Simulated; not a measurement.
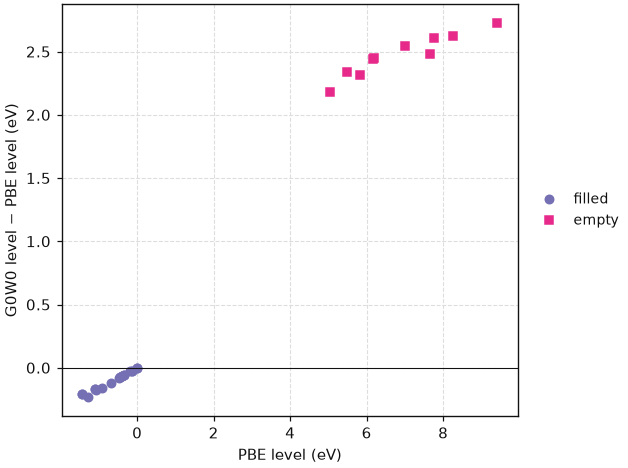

Change of each level from PBE to G0W0 against its PBE energy, both sets counted from their own valence top.

System: antifluorite-type Li₂O, space group Fm-3m, 3 atoms in the primitive cell, relaxed with r2SCAN; cubic a = 4.573 Å. Starting point: PBE, norm-conserving set, no spin polarisation, no spin-orbit coupling, 6×6×6 k mesh, 1240 eV cutoff, fixed occupations. Many-body step: G0W0 with empty bands 89, screening cutoff 140 eV and frequency treatment contour deformation.

By how much does the gap open?

Answer. Over the k points that were corrected, the smallest gap goes from 5.05 eV in PBE (Γ to X) to 7.23 eV in G0W0 (Γ to X), a change of +2.18 eV (+43 %).

What are the quasiparticle weights at the band edges?

Answer. The quasiparticle weight (renormalisation factor) lies between 0.77 and 0.85 for the top filled and first empty levels.

Is the correction a rigid shift of the empty levels?

Answer. Counted from the valence top, the lowest empty level moves by +2.34 eV at Γ, +2.18 eV at X and +2.72 eV at L; over the 10 points that were corrected the shifts run from +2.18 to +2.72 eV: a spread of 0.54 eV on a mean of 2.47 eV, so one scissor shift doesn't describe this level. The top filled level also moves against the valence top, by −0.21 eV at X.

| k point | PBE direct gap (eV) | G0W0 direct gap (eV) |
| --- | --- | --- |
| Γ | 5.49 | 7.83 |
| X | 6.48 | 8.87 |
| L | 9.88 | 12.68 |

Bands, cutoffs and mesh are finite, so these values aren't at the basis limit.

Timing: the run behind this (3 atoms in its input) took 33 s (wall time) on 2 threads of Arm Neoverse V1, with a peak memory of 0.35 GiB. Command: `dft run input.yaml --threads 2 --pin off --max-ram 3686MiB --backend cpu --events-out ev --progress --plain --runs-dir out`. The host was shared, so the time is rough. The program was a development build.
